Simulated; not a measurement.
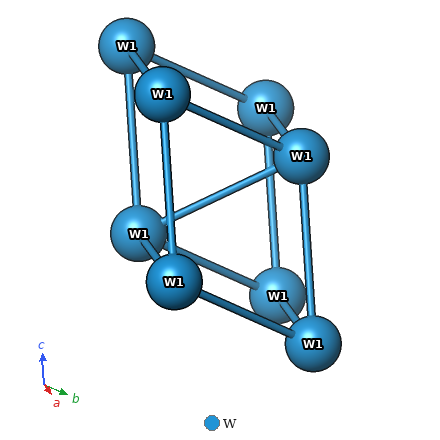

The system is W (Im-3m, No. 229; 1 atom in the cell); the picture shows the reference structure. The energy is mapped over two homogeneous strains (x, y and z along the cube axes). Coordinates scanned: (1) equal engineering shear yz, xz and xy; (2) equal normal strain along x, y and z. Nothing is relaxed (symmetry fixes all fractional coordinates). The grid has 7 × 7 points. Points are written as (first, second). All energies are given in meV/atom relative to the lowest grid point. Level of theory: DFT PBE, scalar-relativistic, plane waves, PAW. Settings: cutoff 420 eV, k-mesh 20×20×20, gaussian smearing 0.15 eV, no spin polarisation.

Its coordinates:

```xyz
1
Lattice="-1.5918 1.5918 1.5918 1.5918 -1.5918 1.5918 1.5918 1.5918 -1.5918" Properties=species:S:1:pos:R:3 pbc="T T T"
W     0.0000    0.0000    0.0000
```

The input of one point:

```yaml
crystal:
  lattice:
    - [-1.5918495849, 1.5918495849, 1.5918495849]
    - [1.5918495849, -1.5918495849, 1.5918495849]
    - [1.5918495849, 1.5918495849, -1.5918495849]
  atoms:
    - { symbol: W, position: [0.0, 0.0, 0.0] }
basis:
  ecutwfc: 420
kpoints:
  mp_grid: { grid: [20, 20, 20] }
hamiltonian:
  xc: pbe
  pseudopotentials: { kind: paw, paw: { folder: soft_1 } }
scf:
  occupations: { method: gaussian, width: 0.15 }
output:
  forces: true
  stress: true
  eigenvalues: true
  write_density: true
  write_potential: true
  elf: true
  volumetric_format: npy
```

Range: equal engineering shear yz, xz and xy from −7.00 to 7.00 %; equal normal strain along x, y and z from −3 to 3 %.

Q: What landscape does the calculation give?

A: The lowest grid point is at (0.00 %, 0 %). It is the only kind of minimum in the scanned range. The highest grid point, (−7.00 %, −3 %), lies 324 meV/atom above the lowest. Round the minimum the two coordinates are nearly uncoupled.

```
second ↓, first →  −7.00  −4.67  −2.33  0.00  2.33  4.67  7.00
                3    204    150    121   113   120   141   172
                2    156     95     62    52    61    85   121
                1    132     62     25    13    24    52    94
                0    134     55     13     0    12    44    92
               −1    165     77     29    14    28    64   118
               −2    227    128     75    59    74   115   176
               −3    324    214    155   137   154   199   268
```

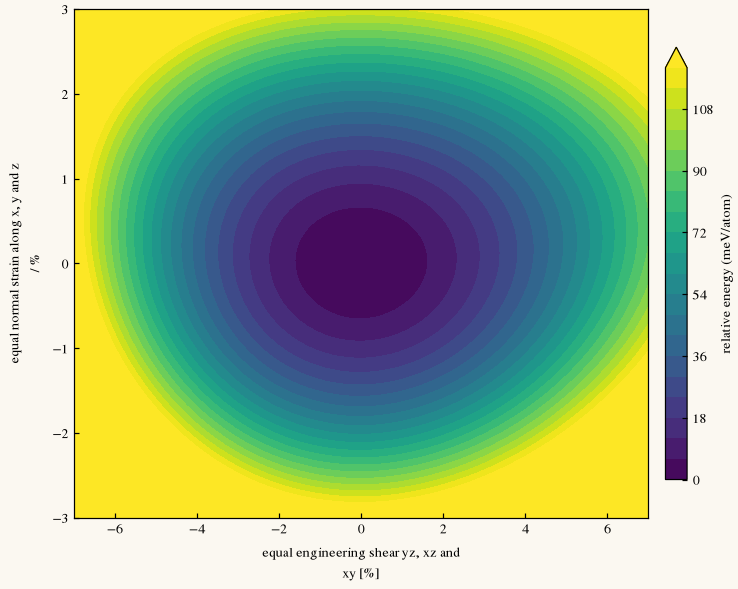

Drawn: filled contours, one colour for all values above the top of the scale. Between grid points the surface is interpolated.

The whole map (49 points run) took 4.7 min on 1 thread of Arm Neoverse V2, with other jobs on the host.
